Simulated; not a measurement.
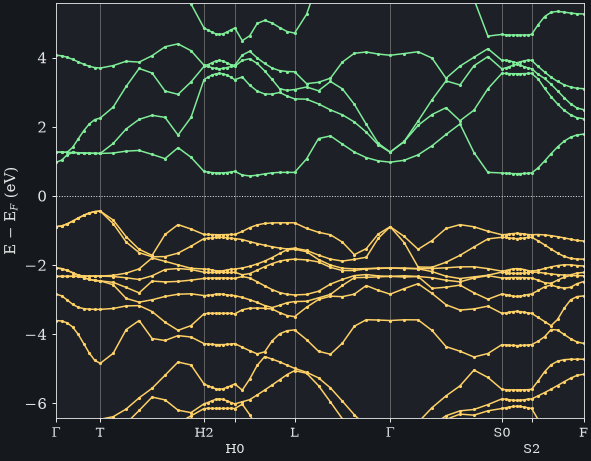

Band structure. Energies are counted from the Fermi level. The path runs straight from each named point to the next.

Q: Which of these calculations gave it?
A. TaCuN2, space group R-3m (No. 166), 4 atoms in the cell; PBE
B. YN, space group Fm-3m (No. 225), 2 atoms in the cell, volume scaled by 1.01; PBE
C. BP, space group I-4m2 (No. 119), 2 atoms in the cell, equal xx and yy strain of −1 %; LDA

A: A. The bands leave a gap. The gap along this path is 1.02 eV and indirect, from the valence-band top at T to the conduction-band bottom between H0 and L; the smallest direct gap is 1.43 eV, between H0 and L. Points of the k mesh off the path narrow it to 0.92 eV. Two bands meet at the valence-band top at T: it is doubly degenerate (spin aside). The top valence band spans 1.3 eV and the lowest conduction band 1.5 eV. A rhombohedral lattice: the path Γ–T–H2–H0–L–Γ–S0–S2–F runs through the special points of its Brillouin zone.

Computed with an electronic-structure code: DFT, PBE, all-electron PAW with datasets made for the crystal, scalar-relativistic, no spin polarisation, 12×12×12 k mesh, 520 eV cutoff.

The atoms aren't at rest in this cell (largest force 6.6 eV/Å), so the relaxed material can differ. The cell is at 24 GPa in this functional. Spin-orbit coupling is left out, which matters for Ta.

Cost: 3 timed runs behind this (inputs of 2 to 4 atoms) took 10 s to 2.2 min of wall time each, on one thread of Arm Neoverse V1 or Arm Neoverse V2. Launch command of the longest: `dft run input.yaml --threads 1 --pin off --max-ram 4096MiB --backend cpu --events-out ev --progress --plain --runs-dir out`. The hosts were shared, so the times are rough. The program was a development build.
